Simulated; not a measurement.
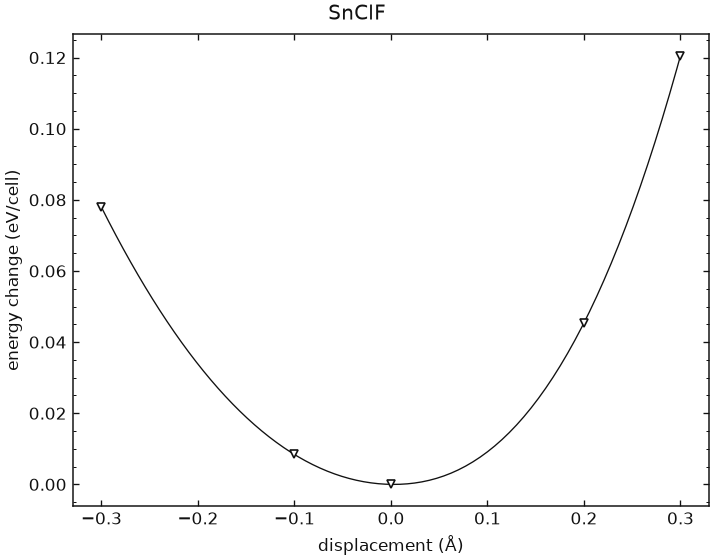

The picture above shows the energy change against displacement for SnClF, space group P4/nmm (No. 129).

Structure:
```xyz
6
Lattice="3.9713 0.0000 0.0000 0.0000 3.9713 0.0000 0.0000 0.0000 7.2420" Properties=species:S:1:pos:R:3 pbc="T T T"
Sn    0.0000    1.9856    5.7642
Sn    1.9856    0.0000    1.4778
Cl    1.9856    0.0000    4.7163
Cl    0.0000    1.9856    2.5257
F     1.9856    1.9856    0.0000
F     0.0000    0.0000    0.0000
```

Method: one atom of a crystal moved along a line, all else fixed, by plane-wave density functional theory with PAW datasets, free energies less that of the undisturbed cell; scalar-relativistic. Level: PBEsol, no spin polarisation.

wave cutoff 420 eV; k mesh 8×8×4; occupations Gaussian; smearing width 0.05 eV; k shift (0, 0, 0) (mesh steps); start relaxed; moved atom 1; direction (−0.8022, 0, 0.597) (Cartesian unit vector).

**Is the starting structure at a minimum along this coordinate?**

Yes: the energy rises on both sides of the starting structure, which is therefore a minimum along this path.

Timing: 5 of the runs behind this (PBEsol single point; inputs of 6 atoms) needed 26 to 84 s of wall time each (median 48 s), on one thread of Intel Xeon at 2.5 GHz (Skylake/Cascade Lake). The hosts were shared, so the times are rough. The program was a development build.
